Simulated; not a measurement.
**Two runs on HfS$_{2}$**

System: HfS$_{2}$ (27 atoms in the cell).
Method of the first run: DFT PBE+D3(BJ), scalar-relativistic, plane waves, PAW, no spin polarisation.

The structure derives from a Materials Project entry. Text and figures count atoms from 1; the logs count them from 0 in places.

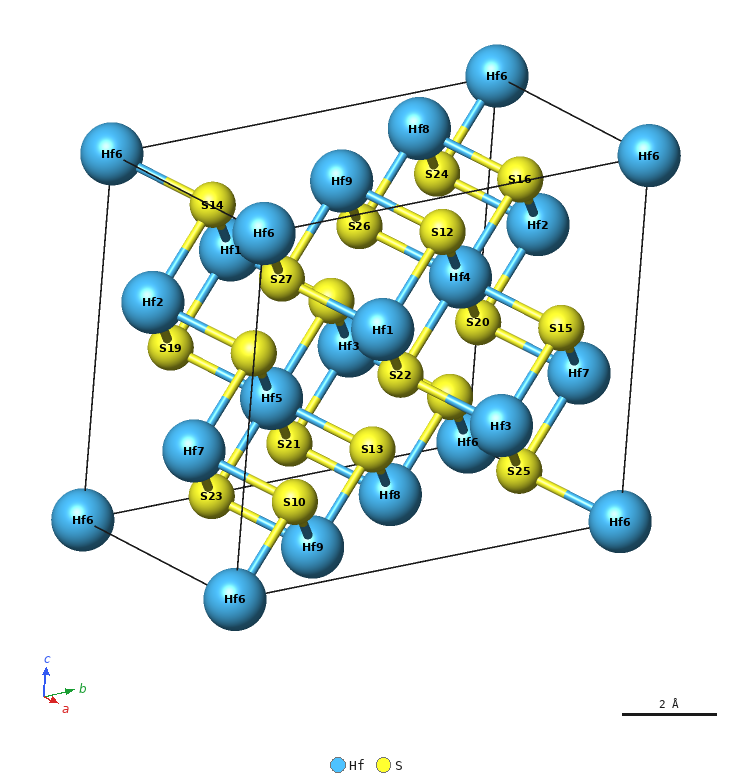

**Figure 1.** The structure as given in the input (ball-and-stick view of the cell of the calculation, seen slightly off an axis; atoms are numbered from 1 in the order of the input). An atom can appear more than once, as a periodic image. Near neighbours in the periodic cell (some may lie outside the picture): Hf has 6 S at 2.54 Å; S has 3 Hf at 2.54 Å.

### Input file, the first run
```yaml
crystal:
  lattice:
    - [0.0, 6.2455376308, -5.7703876601]
    - [5.4087942486, -3.1227688154, -5.7703876601]
    - [-5.4087942486, -3.1227688154, -5.7703876601]
  atoms:
    - { symbol: Hf, position: [0.0, 0.3333333333, 0.6666666667] }
    - { symbol: Hf, position: [0.3333333333, 0.0, 0.6666666667] }
    - { symbol: Hf, position: [0.0, 0.6666666667, 0.3333333333] }
    - { symbol: Hf, position: [0.6666666667, 0.6666666667, 0.6666666667] }
    - { symbol: Hf, position: [0.3333333333, 0.3333333333, 0.3333333333] }
    - { symbol: Hf, position: [0.0, 0.0, 1.0] }
    - { symbol: Hf, position: [0.6666666667, 0.0, 0.3333333333] }
    - { symbol: Hf, position: [0.3333333333, 0.6666666667, 1.0] }
    - { symbol: Hf, position: [0.6666666667, 0.3333333333, 1.0] }
    - { symbol: S, position: [0.8619091171, 0.1952424505, 0.1952424505] }
    - { symbol: S, position: [0.1952424505, 0.8619091171, 0.1952424505] }
    - { symbol: S, position: [0.8619091171, 0.5285757838, 0.8619091171] }
    - { symbol: S, position: [0.5285757838, 0.5285757838, 0.1952424505] }
    - { symbol: S, position: [0.1952424505, 0.1952424505, 0.8619091171] }
    - { symbol: S, position: [0.8619091171, 0.8619091171, 0.5285757838] }
    - { symbol: S, position: [0.5285757838, 0.8619091171, 0.8619091171] }
    - { symbol: S, position: [0.1952424505, 0.5285757838, 0.5285757838] }
    - { symbol: S, position: [0.5285757838, 0.1952424505, 0.5285757838] }
    - { symbol: S, position: [0.1380908829, 0.1380908829, 0.4714242162] }
    - { symbol: S, position: [0.4714242162, 0.8047575495, 0.4714242162] }
    - { symbol: S, position: [0.1380908829, 0.4714242162, 0.1380908829] }
    - { symbol: S, position: [0.8047575495, 0.4714242162, 0.4714242162] }
    - { symbol: S, position: [0.4714242162, 0.1380908829, 0.1380908829] }
    - { symbol: S, position: [0.1380908829, 0.8047575495, 0.8047575495] }
    - { symbol: S, position: [0.8047575495, 0.8047575495, 0.1380908829] }
    - { symbol: S, position: [0.4714242162, 0.4714242162, 0.8047575495] }
    - { symbol: S, position: [0.8047575495, 0.1380908829, 0.8047575495] }
basis:
  ecutwfc: 420
  xc_grid: 2
kpoints:
  mp_grid: { grid: [2, 2, 2], shift: [0.5, 0.5, 0.5] }
hamiltonian:
  xc: pbe
  dispersion: d3bj
scf:
  occupations: { method: gaussian, width: 0.01 }
output:
  forces: true
  stress: true
  eigenvalues: true
```

Launched with:
```bash
dft run input.yaml --threads 4 --pin off --max-ram 10240MiB --backend cpu --events-out ev --progress --plain --runs-dir out
```

Hardware: 4 threads of Arm Neoverse V1, 24 GiB of memory available, shared host.

### Output, shortened to warnings, some set-up lines, iterations and results (the first run)
```
Basis set: ecut = 420 eV, 11377 PW (Γ), exchange–correlation on 120×120×120 points (8 copies of the dense FFT grid, shifted against one another)
Symmetry: 108 space group operations
k-points: 2 of 8
Initial density: superposition of atomic densities (neutral atoms: chi_scale 0, normalization atom), corrected by the library's trained network
[...]
SCF iter   1: F=—  HF=-157780.379159 eV  |F-HF|=—  |Δ(HF+E_count)|=         —  Δρ=1.42e-3  dr2=6.12e-3  ethr=1.77e-3  ⟨swp⟩=6.0  Hψ=1351  notcnv=0  defer=36
SCF iter   2: F=—  HF=-157780.375383 eV  |F-HF|=—  |Δ(HF+E_count)|=   3.78e-3  Δρ=8.32e-4  dr2=1.99e-3  ethr=1.79e-6  ⟨swp⟩=2.5  Hψ=836  notcnv=0  defer=53
SCF iter   3: F=—  HF=-157780.378249 eV  |F-HF|=—  |Δ(HF+E_count)|=   2.87e-3  Δρ=1.21e-4  dr2=2.36e-4  ethr=5.83e-7  ⟨swp⟩=2.0  Hψ=644  notcnv=0  defer=37
SCF iter   4: F=—  HF=-157780.378278 eV  |F-HF|=—  |Δ(HF+E_count)|=   2.94e-5  Δρ=5.80e-5  dr2=3.38e-5  ethr=6.89e-8  ⟨swp⟩=2.0  Hψ=467  notcnv=0  defer=37
SCF iter   5: F=—  HF=-157780.377565 eV  |F-HF|=—  |Δ(HF+E_count)|=   7.13e-4  Δρ=2.03e-5  dr2=3.51e-6  ethr=9.90e-9  ⟨swp⟩=2.0  Hψ=629  notcnv=0  defer=37
SCF iter   6: F=—  HF=-157780.377567 eV  |F-HF|=—  |Δ(HF+E_count)|=   2.02e-6  Δρ=1.04e-5  dr2=8.30e-7  ethr=1.03e-9  ⟨swp⟩=2.0  Hψ=701  notcnv=0  defer=37
SCF iter   7: F=—  HF=-157780.377567 eV  |F-HF|=—  |Δ(HF+E_count)|=   2.14e-7  Δρ=4.24e-6  dr2=1.63e-7  ethr=2.43e-10  ⟨swp⟩=2.0  Hψ=681  notcnv=0  defer=37
SCF iter   8: F=-157780.377567 eV  HF=-157780.377567 eV  |F-HF|=2.64e-8  |Δ(HF+E_count)|=   2.88e-7  Δρ=1.26e-6  dr2=1.53e-8  ethr=2.92e-11  ⟨swp⟩=9.0  Hψ=1621  notcnv=0
SCF 1 converged in 8 iterations: F = -157780.377567 eV  dr2 = 1.53e-8
SCF converged after 8 iterations
Free energy (F): -157780.377567 eV
Harris-Foulkes:  -157780.377567 eV  (|F-HF|=2.64e-8)
Internal energy: -157780.377567 eV  (E = F + TS)
E sigma→0 (E₀):  -157780.377567 eV
Fermi energy:    10.053943 eV
--- Per-component energies (eV) ---
  E_band       = -1717.466353
  E_kinetic    = 5716.589663
  E_local      = -72142.677213  (includes V_loc(G=0)·N_el)
  E_nonlocal   = -10680.997259
  E_hartree    = 33313.074011
  E_xc         = -4449.866809
  E_vxc        = -3971.246285  (∫ρ·V_xc dr)
  E_paw        = -73147.599278  (= ΣΔE_a)
  E_vpaw       = 12734.714901  (= ΣTr[D̂ρ^β])
  E_aug_tail   = 0.000017  (compensation charges beyond the density's cutoff)
  E_ewald      = -36379.701426
  E_disp       = -9.199273  (pairwise vdW)
  E_smearing   = -0.000000  (= −TS)
  E_closure    = 0.000000  (closes the sum)
  Σ components = -157780.377567   (vs F -157780.377567, Δ=0.00e0)
--- Forces (eV/Å), atoms counted from 1 ---
  atom   1  Hf     0.00000000     0.00000000     0.00000000
  atom   2  Hf     0.00000000    -0.00000000    -0.00000000
  atom   3  Hf     0.00000000    -0.00000000    -0.00000000
  atom   4  Hf     0.00000000    -0.00000000    -0.00000000
  atom   5  Hf    -0.00000000    -0.00000000     0.00000000
  atom   6  Hf     0.00000000     0.00000000    -0.00000000
  atom   7  Hf     0.00000000     0.00000000    -0.00000000
  atom   8  Hf     0.00000000     0.00000000    -0.00000000
  atom   9  Hf     0.00000000     0.00000000     0.00000000
  atom  10  S      0.00000000     0.00000000     0.00615658
  atom  11  S      0.00000000     0.00000000     0.00615658
  atom  12  S      0.00000000    -0.00000000     0.00615658
  atom  13  S      0.00000000    -0.00000000     0.00615658
  atom  14  S      0.00000000     0.00000000     0.00615658
  atom  15  S      0.00000000    -0.00000000     0.00615658
  atom  16  S      0.00000000    -0.00000000     0.00615658
  atom  17  S      0.00000000     0.00000000     0.00615658
  atom  18  S      0.00000000    -0.00000000     0.00615658
  atom  19  S     -0.00000000     0.00000000    -0.00615658
  atom  20  S     -0.00000000    -0.00000000    -0.00615658
  atom  21  S     -0.00000000     0.00000000    -0.00615658
  atom  22  S     -0.00000000    -0.00000000    -0.00615658
  atom  23  S     -0.00000000     0.00000000    -0.00615658
  atom  24  S     -0.00000000     0.00000000    -0.00615658
  atom  25  S      0.00000000     0.00000000    -0.00615658
  atom  26  S     -0.00000000     0.00000000    -0.00615658
  atom  27  S     -0.00000000     0.00000000    -0.00615658
  max |Σ_I F_I| component: 8.99e-18 eV/Å
--- Stress (GPa, compression-positive) ---
        0.155448      -0.000000       0.000000
        0.000000       0.155448       0.000000
[...]
```

For the second run the input was changed thus:
```diff
+  n_extra_bands: 4
+magnetization:
+  spin_polarized: true
```

What does this change do to the results?

The energy is the same within 0.01 meV per atom. With spin allowed, the absolute moment of the cell comes to 0.00 μB. No starting moments were typed, and not all magnetic orders were tried. The SCF takes 14 iterations against 8. On the same kind of shared host the second run took about 2 times as long. The two runs start from different initial densities, which also moves the count.

### Output, shortened to warnings, some set-up lines, iterations and results (the second run)
```
Basis set: ecut = 420 eV, 11377 PW (Γ), exchange–correlation on 120×120×120 points (8 copies of the dense FFT grid, shifted against one another)
Symmetry: 108 space group operations
k-points: 2 of 8
Initial density: superposition of atomic densities (chi_scale 0.1, normalization cell, long waves kept (reshape's long-wave potential 0.07 eV rms))
[...]
SCF iter   1: F=—  HF=-157795.192314 eV  |F-HF|=—  |Δ(HF+E_count)|=         —  Δρ=3.08e-2 (↑3.08e-2 ↓3.08e-2)  dr2=7.14e1  dr2_m=0.00e0  M=0.000 μB ∫|m|=0.000 μB  β_m=0.30  …
SCF iter   2: F=—  HF=-157785.569781 eV  |F-HF|=—  |Δ(HF+E_count)|=    9.62e0  Δρ=1.82e-2 (↑1.82e-2 ↓1.82e-2)  dr2=2.28e1  dr2_m=0.00e0  M=0.000 μB ∫|m|=0.000 μB  β_m=0.46  …
SCF iter   3: F=—  HF=-157780.821133 eV  |F-HF|=—  |Δ(HF+E_count)|=    4.75e0  Δρ=6.84e-3 (↑6.84e-3 ↓6.84e-3)  dr2=2.17e0  dr2_m=0.00e0  M=0.000 μB ∫|m|=0.000 μB  β_m=0.48  …
SCF iter   4: F=—  HF=-157772.043090 eV  |F-HF|=—  |Δ(HF+E_count)|=    8.78e0  Δρ=1.16e-2 (↑1.16e-2 ↓1.04e-2)  dr2=2.06e0  dr2_m=4.79e-1  M=8.000 μB ∫|m|=8.004 μB  …
SCF iter   5: F=—  HF=-157779.824637 eV  |F-HF|=—  |Δ(HF+E_count)|=         —  Δρ=1.08e-2 (↑8.83e-3 ↓1.08e-2)  dr2=3.82e-1  dr2_m=4.59e-1  M=0.000 μB ∫|m|=0.517 μB  β_m=0.48  …
[... 5 lines ...]
SCF iter  11: F=—  HF=-157780.377898 eV  |F-HF|=—  |Δ(HF+E_count)|=   2.12e-4  Δρ=3.18e-5 (↑3.18e-5 ↓3.18e-5)  dr2=2.28e-5  dr2_m=0.00e0  M=0.000 μB ∫|m|=0.000 μB  β_m=0.82  …
SCF iter  12: F=—  HF=-157780.377561 eV  |F-HF|=—  |Δ(HF+E_count)|=   3.37e-4  Δρ=9.43e-6 (↑9.43e-6 ↓9.43e-6)  dr2=2.68e-6  dr2_m=0.00e0  M=0.000 μB ∫|m|=0.000 μB  β_m=0.91  …
SCF iter  13: F=—  HF=-157780.377567 eV  |F-HF|=—  |Δ(HF+E_count)|=   6.19e-6  Δρ=2.15e-6 (↑2.15e-6 ↓2.15e-6)  dr2=1.73e-7  dr2_m=0.00e0  M=0.000 μB ∫|m|=0.000 μB  β_m=0.96  …
SCF iter  14: F=-157780.377567 eV  HF=-157780.377567 eV  |F-HF|=3.81e-9  |Δ(HF+E_count)|=   3.89e-7  Δρ=9.11e-7 (↑9.11e-7 ↓9.11e-7)  dr2=2.36e-8  dr2_m=0.00e0  M=0.000 μB …
SCF 1 converged in 14 iterations: F = -157780.377567 eV  dr2 = 2.36e-8
SCF converged after 14 iterations
Magnetization: 0.0000 μB (171.0000 up, 171.0000 down)
Absolute magnetization: 0.0000 μB (∫|ρ↑−ρ↓|)
Spin contamination: 0.0000 ħ² per cell (⟨S²⟩ above its minimum at these occupations)
Per-site moments (μB) at R_I (Å): [(0.0, 1.0480435979412144), (0.0, 1.0480435979412142), (0.0, 1.0480435979412144), (0.0, 1.048043597941214), (0.0, 1.0480435979412144), (0.0, 1.0480435979412144), (0.0, 1.0480435979412142), (0.0, 1.0480435979412142), (0.0, 1.0480435979412142), (0.0, …
Free energy (F): -157780.377567 eV
Harris-Foulkes:  -157780.377567 eV  (|F-HF|=3.81e-9)
Internal energy: -157780.377567 eV  (E = F + TS)
E sigma→0 (E₀):  -157780.377567 eV
Fermi energy:    10.053935 eV
--- Per-component energies (eV) ---
  E_band       = -1717.449695
  E_kinetic    = 5716.589938
  E_local      = -72142.659510  (includes V_loc(G=0)·N_el)
  E_nonlocal   = -10680.975904
  E_hartree    = 33313.057009
  E_xc         = -4449.866906
  E_vxc        = -3971.246476  (∫ρ·V_xc dr)
  E_paw        = -73147.621512  (= ΣΔE_a)
  E_vpaw       = 12734.725056  (= ΣTr[D̂ρ^β])
  E_aug_tail   = 0.000017  (compensation charges beyond the density's cutoff)
  E_ewald      = -36379.701426
  E_disp       = -9.199273  (pairwise vdW)
  E_smearing   = -0.000000  (= −TS)
  E_closure    = 0.000000  (closes the sum)
  Σ components = -157780.377567   (vs F -157780.377567, Δ=0.00e0)
--- Forces (eV/Å), atoms counted from 1 ---
  atom   1  Hf    -0.00000000    -0.00000000    -0.00000000
  atom   2  Hf     0.00000000     0.00000000    -0.00000000
  atom   3  Hf    -0.00000000     0.00000000     0.00000000
  atom   4  Hf     0.00000000     0.00000000     0.00000000
  atom   5  Hf     0.00000000    -0.00000000     0.00000000
  atom   6  Hf    -0.00000000     0.00000000     0.00000000
  atom   7  Hf     0.00000000     0.00000000     0.00000000
  atom   8  Hf     0.00000000    -0.00000000     0.00000000
  atom   9  Hf     0.00000000    -0.00000000    -0.00000000
  atom  10  S      0.00000000    -0.00000000     0.00615375
  atom  11  S      0.00000000    -0.00000000     0.00615375
  atom  12  S     -0.00000000    -0.00000000     0.00615375
  atom  13  S      0.00000000    -0.00000000     0.00615375
  atom  14  S      0.00000000     0.00000000     0.00615375
[...]
```

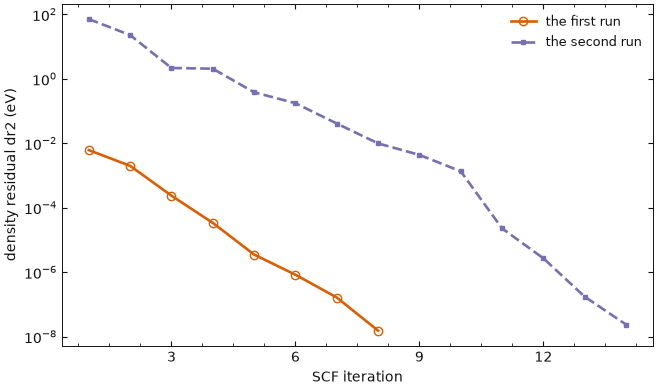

**Figure 2.** Convergence of the two runs: density residual dr2 against the SCF iteration. The first run takes 8 iterations in all, and the second run takes 14.

### The two runs side by side

| quantity | the first run | the second run |
| --- | --- | --- |
| outcome | converged | converged |
| free energy per atom (eV) | −5843.7177 | −5843.7177 |
| gap on the mesh (eV) | 1.13 | 1.13 |
| pressure (GPa) | 0.07 | 0.07 |
| largest force (eV/Å) | 0.006 | 0.006 |
| SCF iterations | 8 | 14 |
| irreducible k-points | 2 | 2 |
| plane waves at Γ | 11377 | 11377 |
| net moment of the cell (μB) | – | 0.00 |
| absolute moment of the cell (μB) | – | 0.00 |
| wall time (shared host) | 5.4 s | 11 s |

For both runs: Spin–orbit coupling is left out, which matters for Hf. For the second run: These settings are looser than, or depart from, a standard set-up, so the numbers are not reference values for this system. Warnings: spin is on but no starting moments are given. The mesh needn't hold the band edges, so the true gap of this method can differ.
